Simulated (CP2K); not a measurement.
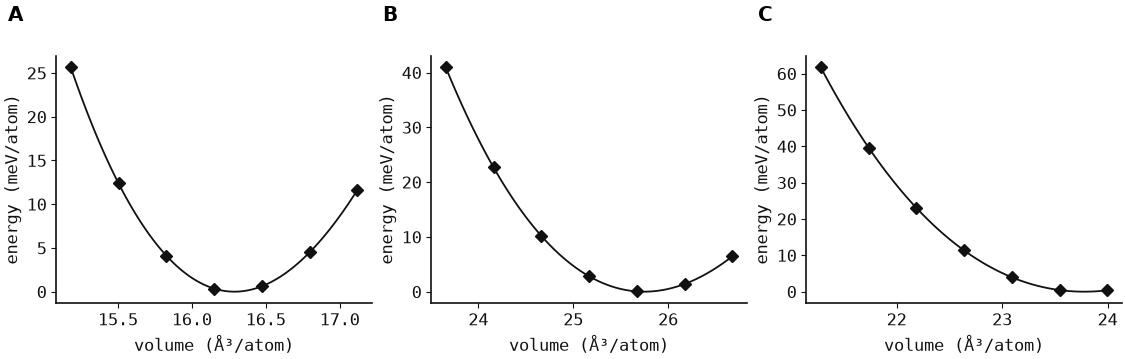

Each panel shows the energy against volume for one of these solids: Ge, Fd-3m (No. 227); InP, F-43m (No. 216); ScF₃, Pm-3m (No. 221).

Computed with CP2K 2026.2: DFT in Gaussian orbitals with a plane-wave density, no spin polarisation; energies at scaled volumes of the given cell, shape and fractions fixed, counted from the fit's minimum, third-order Birch-Murnaghan fit. Level: PBEsol.

### Which panel belongs to which solid?

A is ScF₃ (energy from 0.36 meV/atom to 25.64 meV/atom, V0 16.29 Å³/atom, B0 96.1 GPa); B is InP (energy from 0.05 meV/atom to 40.95 meV/atom, V0 25.75 Å³/atom, B0 65.9 GPa); C is Ge (energy from 0.39 meV/atom to 61.73 meV/atom, V0 23.78 Å³/atom, B0 60.4 GPa).

Time and hardware: 3 timed runs behind this (PBEsol equation of state; inputs of 2 to 4 atoms) needed 64 s to 3.9 min of wall time each, on 2 threads of Arm Neoverse V1. The hosts were shared with other jobs.
